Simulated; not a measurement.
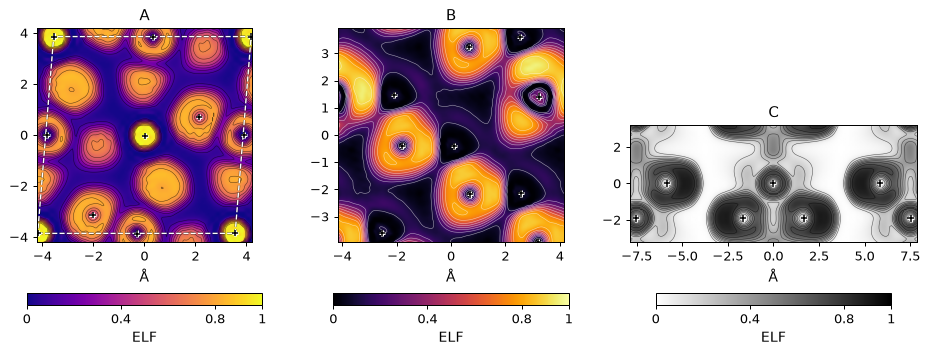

The electron localisation function of 3 systems, each on a plane through atoms (crosses mark nuclei in the plane).

The calculation used DFT PBE, scalar-relativistic, plane waves, PAW.

System 1: Li8TaNb7O24 (cell with a defect), the (010) plane of the calculation cell. 

System 2: Al17N15 (cell with a defect), the (001) plane of the calculation cell. 

```cif
data_structure
_symmetry_space_group_name_H-M 'P 1'
_symmetry_Int_Tables_number 1
_cell_length_a 7.6265
_cell_length_b 7.6265
_cell_length_c 7.6265
_cell_angle_alpha 109.471
_cell_angle_beta 109.471
_cell_angle_gamma 109.471
_cell_volume 341.47
loop_
_atom_site_label
_atom_site_type_symbol
_atom_site_fract_x
_atom_site_fract_y
_atom_site_fract_z
_atom_site_occupancy
Al1 Al 0.51410 0.30847 0.25895 1
Al2 Al 0.26024 0.25223 0.50394 1
Al3 Al 0.98980 0.23558 0.73972 1
Al4 Al 0.79913 0.00550 0.24158 1
Al5 Al 0.75254 0.25201 0.00793 1
Al6 Al 0.48512 0.99400 0.54401 1
Al7 Al 0.24584 0.00050 0.76090 1
Al8 Al 0.00507 0.74763 0.25096 1
Al9 Al 0.00959 0.99924 0.99581 1
Al10 Al 0.75353 0.76444 0.50474 1
Al11 Al 0.50101 0.74741 0.75835 1
Al12 Al 0.24667 0.50462 0.24950 1
Al13 Al 0.20042 0.69193 0.95682 1
Al14 Al 0.99422 0.49514 0.49267 1
Al15 Al 0.73915 0.49304 0.74206 1
Al16 Al 0.49832 0.50668 0.99642 1
Al17 Al 0.49992 0.00056 0.25057 1
N1 N 0.23514 0.99926 0.51242 1
N2 N 0.99970 0.99999 0.75033 1
N3 N 0.75504 0.74778 0.24969 1
N4 N 0.76231 0.00034 0.98635 1
N5 N 0.49853 0.74274 0.50827 1
N6 N 0.24438 0.74402 0.74302 1
N7 N 0.99963 0.49986 0.25027 1
N8 N 0.98454 0.74072 0.99223 1
N9 N 0.76423 0.52671 0.51425 1
N10 N 0.49969 0.49984 0.75019 1
N11 N 0.24807 0.25584 0.25072 1
N12 N 0.23704 0.47339 0.98814 1
N13 N 0.01486 0.25696 0.50626 1
N14 N 0.75113 0.25180 0.75758 1
N15 N 0.50074 0.25906 0.99417 1
```

System 3: WSe2, the (110) plane of the conventional cell. Space group P6₃/mmc; a structure from a database of computed crystals, not necessarily the ambient phase.

```cif
data_structure
_symmetry_space_group_name_H-M 'P 1'
_symmetry_Int_Tables_number 1
_cell_length_a 3.3210
_cell_length_b 3.3210
_cell_length_c 15.0438
_cell_angle_alpha 90.000
_cell_angle_beta 90.000
_cell_angle_gamma 120.000
_cell_volume 143.69
loop_
_atom_site_label
_atom_site_type_symbol
_atom_site_fract_x
_atom_site_fract_y
_atom_site_fract_z
_atom_site_occupancy
W1 W 0.66667 0.33333 0.75000 1
W2 W 0.33333 0.66667 0.25000 1
Se1 Se 0.33333 0.66667 0.86154 1
Se2 Se 0.66667 0.33333 0.36154 1
Se3 Se 0.33333 0.66667 0.63846 1
Se4 Se 0.66667 0.33333 0.13846 1
```

> Match each panel to its system.

Panel A is system 1, Li8TaNb7O24: the plane holds Li, Ta, Nb and O. Nb–O (1.89 Å): the ELF peaks at about 0.80 in the valence shell of O, 0.6 Å from its nucleus, and drops to about 0.30 between the two atoms; no localised pair shows between them. Panel B is system 2, Al17N15: the plane holds Al and N. Al–N (1.87 Å): the ELF peaks at about 0.90 between the atoms. Panel C is system 3, WSe2: the plane holds W and Se. W–Se (2.55 Å): the ELF is about 0.55 at the midpoint.

Wall-clock times: PBE cell relaxation (6 atoms), 20 s on 2 threads; PBE relaxation (2 runs, 32 to 40 atoms), 45 to 77 s each on 4 threads. They ran on Arm Neoverse V1. Launch command of the longest: `dft run input.yaml --threads 4 --pin off --max-ram 10240MiB --backend cpu --events-out ev --progress --plain --runs-dir out`. The times give a sense of scale, and aren't a controlled comparison. The hosts were shared with other jobs. The program was a development build.
